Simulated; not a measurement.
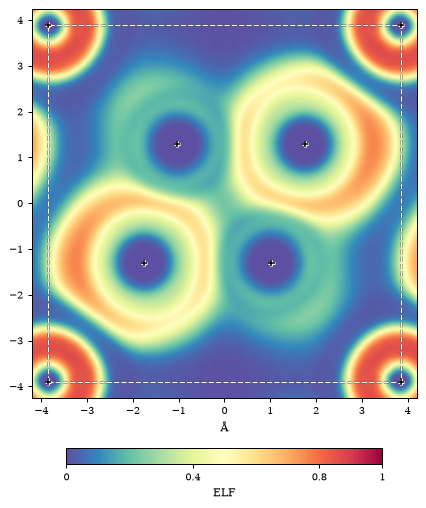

The ELF on a plane through atoms (crosses mark nuclei in the plane).

Theory: DFT r2SCAN, scalar-relativistic, plane waves, PAW.

Candidates:
A. YHg, a = 3.70 Å, b = 3.70 Å, c = 3.70 Å, α = 90.00°, β = 90.00°, γ = 90.00°. Space group Pm-3m; computed without spin polarisation.
B. SrZn2Sb2, a = 4.50 Å, b = 4.50 Å, c = 7.72 Å, α = 90.00°, β = 90.00°, γ = 120.00°. Space group P-3m1.

> Which candidate gave the map?

Candidate B: SrZn2Sb2 on the (110) plane of the conventional cell, which holds Sr, Zn and Sb. Zn–Sb (2.70 Å): the ELF reaches about 0.60 near the midpoint. Sr–Sb (3.34 Å): the ELF peaks at about 0.65 in the valence shell of Sb, 1.4 Å from its nucleus, and drops to about 0.10 between the two atoms.

Wall-clock times: r2SCAN single point (2 atoms), 40 s on one thread of Arm Neoverse V1; r2SCAN relaxation (5 atoms), 7 min on one thread of Arm Neoverse V2. This isn't a like-for-like benchmark. The hosts were shared, and the program was a development build.
